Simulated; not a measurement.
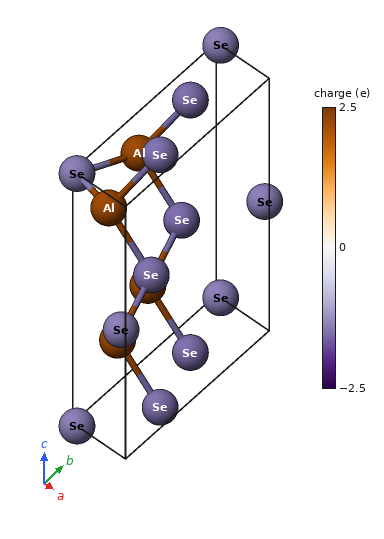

An orthographic ball-and-stick view of the structure, slightly off an axis. The edges of the simulation cell are marked. The atoms of this Al$_{2}$Se$_{3}$ cell are coloured by their Bader charge.

Run with an electronic-structure code, DFT, PAW plane waves, r2SCAN and these settings: 500 eV cutoff, a 5×5×4 k-point grid, Fermi-Dirac smearing of 0.1 eV, no spin polarisation.

> Give the charges by element.

Most positive: Al; most negative: Se. Charges: about Al +2.2 e; Se -1.5 to -1.4 e.

The model is a structure as deposited in the Crystallography Open Database, scaled to 103.6 % of the listed volume; its atoms and cell weren't optimised. The program was used for an electronic-structure calculation on it.

At this level of theory the cell isn't at rest (force components up to 1.3 eV/Å), so its distances can differ from those at equilibrium, the more so the softer the solid.

Timing: the run behind this (10 atoms in its input) needed 4.3 min of wall time on one thread (processor not recorded). The program was a development build.
